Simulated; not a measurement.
# Single-point calculation of WO$_{2}$ (part 1 of 2)

System: WO$_{2}$ (slab, 18 atoms in the cell).
Method: DFT, PBEsol, plane waves, PAW, spin-polarised.

The structure derives from an entry of the Crystallography Open Database. Some settings of this run were made unusual or wrong on purpose.

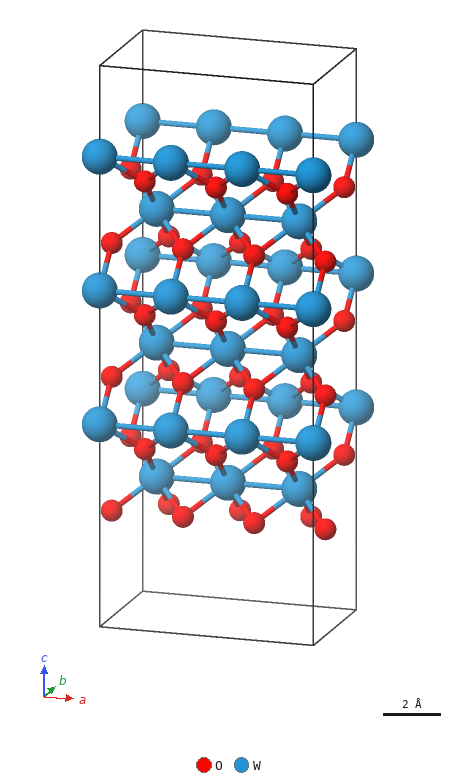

The structure as given in the input (ball-and-stick view of the 3 × 1 repeat of the cell, with the vacuum cut short, seen slightly off an axis). An atom can appear more than once, as a periodic image.

**The input**
```yaml
crystal:
  lattice:
    - [2.6697137328, 0.0, 0.0]
    - [0.0, 4.9551649414, 0.0]
    - [0.0, 0.0, 28.7769292094]
  atoms:
    - { symbol: O, position: [0.5, 0.7803169768, 0.2606254457] }
    - { symbol: O, position: [0.0, 0.2803169768, 0.2710661441] }
    - { symbol: W, position: [0.5, 0.5, 0.3088938639] }
    - { symbol: O, position: [0.0, 0.7196830232, 0.3467215837] }
    - { symbol: O, position: [0.5, 0.2196830232, 0.3571622822] }
    - { symbol: W, position: [0.0, 0.0, 0.394990002] }
    - { symbol: O, position: [0.5, 0.7803169768, 0.4328177218] }
    - { symbol: O, position: [0.0, 0.2803169768, 0.4432584203] }
    - { symbol: W, position: [0.5, 0.5, 0.4810861401] }
    - { symbol: O, position: [0.0, 0.7196830232, 0.5189138599] }
    - { symbol: O, position: [0.5, 0.2196830232, 0.5293545584] }
    - { symbol: W, position: [0.0, 0.0, 0.5671822782] }
    - { symbol: O, position: [0.5, 0.7803169768, 0.605009998] }
    - { symbol: O, position: [0.0, 0.2803169768, 0.6154506965] }
    - { symbol: W, position: [0.5, 0.5, 0.6532784163] }
    - { symbol: O, position: [0.0, 0.7196830232, 0.6911061361] }
    - { symbol: O, position: [0.5, 0.2196830232, 0.7015468345] }
    - { symbol: W, position: [0.0, 0.0, 0.7393745543] }
basis:
  ecutwfc: 420
kpoints:
  mp_grid: { grid: [13, 7, 1] }
hamiltonian:
  xc: pbesol
scf:
  occupations: { method: gaussian, width: 0.1 }
  max_iter: 50
output:
  forces: true
  eigenvalues: true
  stress: true
efield:
  axis: 3
  dipole_correction: true
  ramp_width: 0.04
magnetization:
  spin_polarized: true
  initial_magnetization: 40
```

Machine: 2 threads of Arm Neoverse V1, 24 GiB of memory available, shared host.

Launch command:
```bash
dft run input.yaml --threads 2 --pin off --max-ram 5120MiB --backend cpu --events-out ev --progress --plain --runs-dir out
```

**The program's output**
```
Warning: where an SCF of this run starts from atoms to list the orders of its open shells, O (sites 0, 1, 3, 4, 6, 7, 9, 10, 12, 13, 15, 16, from 0) starts with 2.00 μB on its 2p shell, in the place of the 2.22 μB that the deck gives it: its open shells can hold no more by Hund's first rule. To start from spheres of the given moment, type scf.initial_density.shell_occupations: []
Engine: dft, aarch64-unknown-linux-gnu
Pseudopotentials: kind: paw
Pseudopotential: O, paw, valence charge 6, recommended cutoff 420 eV (normal), O.paw
Pseudopotential: W, paw, valence charge 14, recommended cutoff 420 eV (normal), W.paw
Functional definition: PBEsol
  exchange = pbesol_x
  correlation = pbesol_c
Crystal: 18 atoms, lattice volume = 380.686 Å³
Basis set: ecut = 420 eV, 7525 PW (Γ), exchange–correlation on 36×72×400 points (8 copies of the dense FFT grid, shifted against one another)
Bands: 118, of which v1, the nominal top of the filled ones, is band 78 counted from 1 (77 counted from 0)
Symmetry: 2 space group operations
k-points: 28 of 91 (time reversal used)
Non-local potential: O, projectors of the file, l = 0: 2, l = 1: 2, l = 2: 1
Non-local potential: W, projectors of the file, l = 0: 3, l = 1: 2, l = 2: 2, l = 3: 1
PAW form: soft (Blöchl's): semilocal exchange-correlation on the pseudo side does not see the compensation charge
PAW frozen core: O, regenerated for the run's functional, and the local potential with it (the file was generated under x = pbe(κ = 0.804, μ = 0.2195149727645171), c = pbe(β = 0.06672455060314922))
PAW frozen core: W, regenerated for the run's functional, and the local potential with it (the file was generated under x = pbe(κ = 0.804, μ = 0.2195149727645171), c = pbe(β = 0.06672455060314922))
PAW one-centre angular grid: O, 110 points (default); XC on 64 Gauss nodes
PAW one-centre angular grid: W, 590 points (default); XC on 64 Gauss nodes
Initial density: superposition of atomic densities (neutral atoms: chi_scale 0, normalization atom)
Starting moments: Σ|m| = 40 μB on 18 of 18 sites
Initial wavefunctions: pseudopotential atomic-orbital guess
Functional: x = pbesol(κ = 0.804, μ = 0.12345679012345678), c = pbesol(β = 0.046)
SCF iter   1: F=—  HF=-68148.309527 eV  |F-HF|=—  |Δ(HF+E_count)|=         —  Δρ=5.36e-2 (↑5.10e-2 ↓5.36e-2)  dr2=3.00e1  dr2_m=7.79e0  M=40.000 μB ∫|m|=40.000 μB  β_m=1.00  ethr=3.10e-3  p=0.000 e·Å  D=3.58e-7 V/Å  ΔV_dip=-0.00 eV  dr2_dipole=2.43e1  V_vac-E_F(+/−)=0.58/0.58 eV  ⟨swp⟩=7.7  Hψ=30601  notcnv=0  defer=62
Mixer restart at iter 1: flushing history
efield: sawtooth ramp at fractional position 0.9800 (placed from the atoms, in the widest stretch of the axis that holds none; the zero of the levels goes with the place), width 0.0400; the density the first Hamiltonian is built on has a dipole p = 0.000 e·Å; the dipole correction subtracts the counter field D = 3.58e-7 V/Å, which shifts the + side's vacuum level by -0.00 eV against the − side's; the planar-averaged density in the ramp window peaks in size at 1.2e-6 e/Å³
preconditioner: auto → LDOS  [metal: Δε(μ)=0.004 eV  Ē_g=10.325 eV  σ=0.100 eV  W_gap=0.02  n_scr=58 (ndim 8)  ℏωp=17.5 eV  f_vac=0.434  D(μ)=15.38/eV (n_scr^D=122)]
spin=Collinear: LDOS preconditioning applied to the charge; magnetization (m = ρ↑ − ρ↓) channel mixes plain (no charge-response kernel on spin).
SCF iter   2: F=—  HF=-68253.849693 eV  |F-HF|=—  |Δ(HF+E_count)|=         —  Δρ=1.21e-1 (↑1.01e-1 ↓1.21e-1)  dr2=5.78e1  dr2_m=4.04e1  M=5.788 μB ∫|m|=6.990 μB  β_m=0.30  ethr=3.10e-3  p=-0.007 e·Å  D=-3.28e-3 V/Å  ΔV_dip=0.09 eV  dr2_dipole=4.43e1  V_vac-E_F(+/−)=5.15/5.06 eV  ⟨swp⟩=3.2  Hψ=13264  notcnv=0  defer=789
Mixer restart at iter 2: flushing history
density mixer auto → msr1: a metal under ldos (density of states about μ 0.92 of a free-electron gas's, 58 screened modes)
SCF iter   3: F=—  HF=-68259.081970 eV  |F-HF|=—  |Δ(HF+E_count)|=    5.23e0  Δρ=8.30e-2 (↑7.74e-2 ↓8.30e-2)  dr2=1.65e1  dr2_m=2.14e1  M=4.516 μB ∫|m|=5.394 μB  β_m=0.62  ethr=3.10e-3  p=0.172 e·Å  D=8.16e-2 V/Å  ΔV_dip=-2.35 eV  dr2_dipole=1.28e1  V_vac-E_F(+/−)=4.85/7.20 eV  ⟨swp⟩=3.2  Hψ=11663  notcnv=0  defer=789
SCF iter   4: F=—  HF=-68266.102372 eV  |F-HF|=—  |Δ(HF+E_count)|=    7.02e0  Δρ=2.01e-2 (↑1.41e-2 ↓2.01e-2)  dr2=9.03e0  dr2_m=8.41e-1  M=2.560 μB ∫|m|=2.835 μB  β_m=0.78  ethr=3.10e-3  p=0.430 e·Å  D=2.05e-1 V/Å  ΔV_dip=-5.89 eV  dr2_dipole=7.29e0  V_vac-E_F(+/−)=3.99/9.87 eV  ⟨swp⟩=3.3  Hψ=14694  notcnv=0  defer=945
SCF iter   5: F=—  HF=-68266.194525 eV  |F-HF|=—  |Δ(HF+E_count)|=   9.22e-2  Δρ=9.21e-3 (↑9.21e-3 ↓8.88e-3)  dr2=3.21e-1  dr2_m=2.10e-1  M=1.902 μB ∫|m|=2.130 μB  β_m=0.75  ethr=3.10e-3  p=0.326 e·Å  D=1.55e-1 V/Å  ΔV_dip=-4.46 eV  dr2_dipole=1.61e-2  V_vac-E_F(+/−)=4.52/8.98 eV  ⟨swp⟩=2.4  Hψ=9162  notcnv=0  defer=942
SCF iter   6: F=—  HF=-68266.156030 eV  |F-HF|=—  |Δ(HF+E_count)|=   3.85e-2  Δρ=5.72e-3 (↑4.06e-3 ↓5.72e-3)  dr2=2.01e-1  dr2_m=7.62e-2  M=1.669 μB ∫|m|=1.893 μB  β_m=0.88  ethr=2.06e-4  p=0.292 e·Å  D=1.39e-1 V/Å  ΔV_dip=-4.00 eV  dr2_dipole=8.11e-2  V_vac-E_F(+/−)=4.67/8.67 eV  ⟨swp⟩=2.5  Hψ=12294  notcnv=0  defer=932
SCF iter   7: F=—  HF=-68266.152348 eV  |F-HF|=—  |Δ(HF+E_count)|=   3.68e-3  Δρ=1.25e-3 (↑8.68e-4 ↓1.25e-3)  dr2=1.12e-2  dr2_m=1.75e-3  M=1.617 μB ∫|m|=1.851 μB  β_m=0.85  ethr=1.29e-4  p=0.301 e·Å  D=1.43e-1 V/Å  ΔV_dip=-4.12 eV  dr2_dipole=1.29e-3  V_vac-E_F(+/−)=4.71/8.82 eV  ⟨swp⟩=2.0  Hψ=10111  notcnv=0  defer=932
SCF iter   8: F=—  HF=-68266.151577 eV  |F-HF|=—  |Δ(HF+E_count)|=   7.72e-4  Δρ=3.76e-4 (↑3.36e-4 ↓3.76e-4)  dr2=2.87e-3  dr2_m=2.17e-4  M=1.594 μB ∫|m|=1.828 μB  β_m=0.80  ethr=7.17e-6  p=0.299 e·Å  D=1.42e-1 V/Å  ΔV_dip=-4.09 eV  dr2_dipole=2.50e-3  V_vac-E_F(+/−)=4.76/8.85 eV  ⟨swp⟩=2.6  Hψ=12362  notcnv=0  defer=918
SCF iter   9: F=—  HF=-68266.151648 eV  |F-HF|=—  |Δ(HF+E_count)|=   7.17e-5  Δρ=1.87e-4 (↑1.36e-4 ↓1.87e-4)  dr2=4.72e-4  dr2_m=6.65e-5  M=1.584 μB ∫|m|=1.820 μB  β_m=0.86  ethr=1.84e-6  p=0.297 e·Å  D=1.41e-1 V/Å  ΔV_dip=-4.06 eV  dr2_dipole=2.22e-4  V_vac-E_F(+/−)=4.79/8.85 eV  ⟨swp⟩=2.2  Hψ=9137  notcnv=0  defer=916
SCF iter  10: F=—  HF=-68266.151667 eV  |F-HF|=—  |Δ(HF+E_count)|=   1.83e-5  Δρ=7.14e-5 (↑4.58e-5 ↓7.14e-5)  dr2=5.83e-5  dr2_m=7.91e-6  M=1.577 μB ∫|m|=1.814 μB  β_m=0.86  ethr=3.02e-7  p=0.296 e·Å  D=1.40e-1 V/Å  ΔV_dip=-4.04 eV  dr2_dipole=2.38e-5  V_vac-E_F(+/−)=4.80/8.84 eV  ⟨swp⟩=2.2  Hψ=9272  notcnv=0  defer=916
SCF iter  11: F=—  HF=-68266.151674 eV  |F-HF|=—  |Δ(HF+E_count)|=   7.67e-6  Δρ=1.98e-5 (↑1.98e-5 ↓1.98e-5)  dr2=3.92e-6  dr2_m=7.50e-7  M=1.576 μB ∫|m|=1.814 μB  β_m=0.83  ethr=3.73e-8  p=0.295 e·Å  D=1.40e-1 V/Å  ΔV_dip=-4.04 eV  dr2_dipole=7.90e-7  V_vac-E_F(+/−)=4.81/8.84 eV  ⟨swp⟩=2.0  Hψ=9326  notcnv=0  defer=916
SCF iter  12: F=—  HF=-68266.151676 eV  |F-HF|=—  |Δ(HF+E_count)|=   1.51e-6  Δρ=8.86e-6 (↑5.63e-6 ↓8.86e-6)  dr2=5.13e-7  dr2_m=1.27e-7  M=1.575 μB ∫|m|=1.813 μB  β_m=0.82  ethr=2.51e-9  p=0.295 e·Å  D=1.40e-1 V/Å  ΔV_dip=-4.04 eV  dr2_dipole=2.24e-7  V_vac-E_F(+/−)=4.81/8.85 eV  ⟨swp⟩=2.5  Hψ=11155  notcnv=0  defer=916
SCF iter  13: F=—  HF=-68266.151676 eV  |F-HF|=—  |Δ(HF+E_count)|=   2.83e-7  Δρ=2.59e-6 (↑2.32e-6 ↓2.59e-6)  dr2=7.24e-8  dr2_m=9.90e-9  M=1.575 μB ∫|m|=1.813 μB  β_m=0.76  ethr=3.29e-10  p=0.295 e·Å  D=1.40e-1 V/Å  ΔV_dip=-4.04 eV  dr2_dipole=1.63e-8  V_vac-E_F(+/−)=4.81/8.85 eV  ⟨swp⟩=2.9  Hψ=12250  notcnv=0  defer=916
SCF iter  14: F=-68266.151676 eV  HF=-68266.151676 eV  |F-HF|=1.13e-7  |Δ(HF+E_count)|=   1.08e-7  Δρ=1.33e-6 (↑9.81e-7 ↓1.33e-6)  dr2=6.68e-8  dr2_m=1.14e-9  M=1.575 μB ∫|m|=1.813 μB  ethr=4.64e-11  p=0.295 e·Å  D=1.40e-1 V/Å  ΔV_dip=-4.04 eV  dr2_dipole=5.91e-8  V_vac-E_F(+/−)=4.81/8.85 eV  ⟨swp⟩=17.2  Hψ=42065  notcnv=0
SCF 1 converged in 14 iterations: F = -68266.151676 eV  dr2 = 6.68e-8
  greatest PAW one-centre occupation: 1.000 electrons in one spin orbital (limit 2), on the W atom at site 2 (counted from 0), in its partial waves of l = 0
```

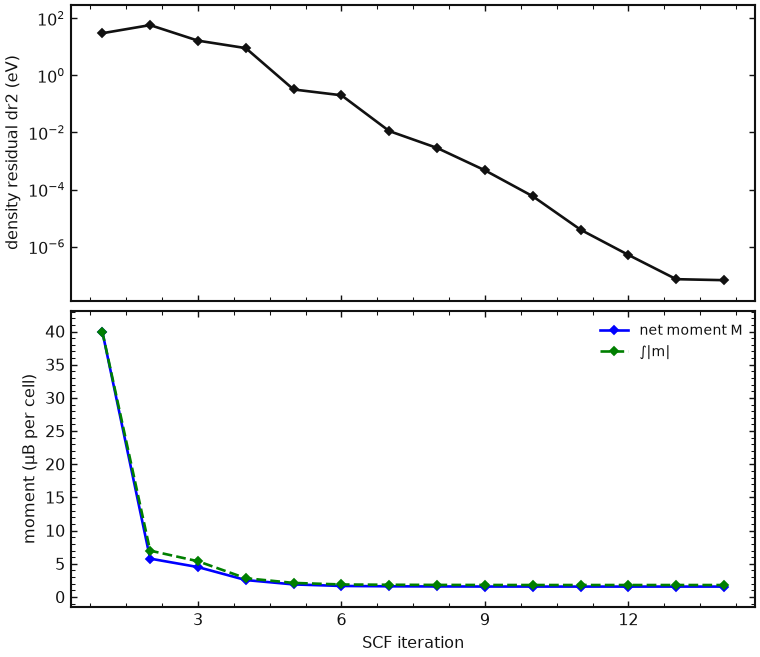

Convergence of the self-consistent field: density residual dr2 and magnetic moment against the SCF iteration. The residual falls almost steadily, with no more than small rises. The net moment goes from 40.0 to 1.6 μB per cell.

```
SCF converged after 14 iterations
Magnetization: 1.5748 μB (78.7874 up, 77.2126 down)
Absolute magnetization: 1.8167 μB (∫|ρ↑−ρ↓|, with the PAW one-centre terms)
Spin contamination: 0.1369 ħ² per cell (⟨S²⟩ above its minimum at these occupations)
Per-site moments (μB) at R_I (Å): [(0.4023943328670438, 0.8103011706731438), (0.03932572886703877, 0.8405079036149767), (-0.025593931654648096, 0.8103011706731438), (0.001200239804933261, 0.810301171512514), (0.0034398062969021137, 0.810301171512514), (0.00890601455628552, 0.8103011715125136), (0.0015240196196222777, 0.8103011715125136), (-0.0009285907706206586, 0.8103011715125136), (-0.0032974409153223834, 0.8103011715125136), (-0.0004814459656023205, 0.810301171512514), (0.0021513922259150968, 0.810301171512514), (-0.010006109831387973, 0.8103011715125126), (0.0027871686342329596, 0.8103011715125146), (0.0027827426463586658, 0.8103011715125126), (5.4000615483989924e-5, 0.8103011706731432), (-0.0017973842998216746, 0.8103011706731432), (0.03342960769930717, 0.8103011706731432), (0.31190177944216857, 0.8103011706731432)]
Free energy (F): -68266.151676 eV
Harris-Foulkes:  -68266.151676 eV  (|F-HF|=1.13e-7)
Internal energy: -68266.114644 eV  (E = F + TS)
E sigma→0 (E₀):  -68266.133160 eV
Entropy (-TS):   -0.037032 eV (-2.057 meV/atom)
Fermi energy:    4.040019 eV
Dipole field:    D = 0.140521 V/Å  (p = 0.295629 e·Å, saw-weighted, corrected)
Work function:   Φ+ = 4.8047 eV   Φ− = 8.8485 eV
Levels:          The Fermi level and band energies are counted from a zero that moves with the ramp; work functions are not
```

The run behind this (18 atoms in its input) took 5 min of wall time on 2 threads of Arm Neoverse V1. The machine was shared, and the program was a development build.
